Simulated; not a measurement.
System: Hg.

Computed with an electronic-structure code: structures of one element relaxed from several starts, energies per atom over the lowest found; plane waves with PAW datasets, scalar-relativistic, 0 K, zero pressure, differences under 4 meV/atom not resolved, mostly without spin and no moment found where it was tried; k meshes differ from cell to cell, which blurs steps of a few meV. Level: PBEsol, no spin-orbit coupling.

| setting | value |
| --- | --- |
| wave cutoff | 420 eV |

The lowest cell of each common structure type is shown, the nine lowest types at most, among those that were run; symmetric cells are held by their symmetry and may be saddle points.

What does the calculation give for the energies of relaxed structures above the lowest found? The cases: dhcp; fcc; hcp; bcc; simple hexagonal; 9R (Sm type); simple cubic; omega; beta-tin.

The lowest is simple hexagonal; among the types shown, next comes beta-tin, from 11.5 meV/atom up. In rising order: simple hexagonal (0.0); beta-tin (11.5); simple cubic (15.8), dhcp (16.1), bcc (16.6) and 9R (Sm type) (18.7), within 4 of each other; omega (20.9) and hcp (21.6), within 4 of each other; fcc (27.3), in meV/atom.

```
       structure  energy above the lowest (meV/atom)  volume per atom (Å³)
            dhcp                                16.1                 23.96
             fcc                                27.3                 23.30
             hcp                                21.6                 24.00
             bcc                                16.6                 23.92
simple hexagonal                                 0.0                 24.49
    9R (Sm type)                                18.7                 23.86
    simple cubic                                15.8                 25.58
           omega                                20.9                 24.21
        beta-tin                                11.5                 24.89
```

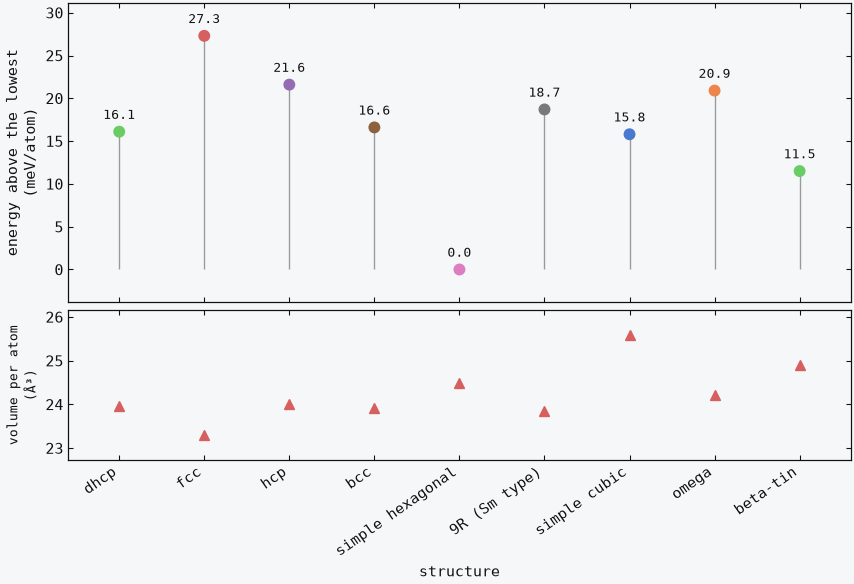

Keep in mind: the lowest cell of this level need not be the phase observed; 7 cells of other types, from 7 meV/atom up, lie in this range and aren't shown; no spin-orbit coupling, which matters for this element.

Time and hardware: 21 timed runs behind this (PBEsol cell relaxation) took 6.7 s to 21 min of wall time each (median 34 s), on 1 to 4 threads (processor not recorded). The program was a development build.
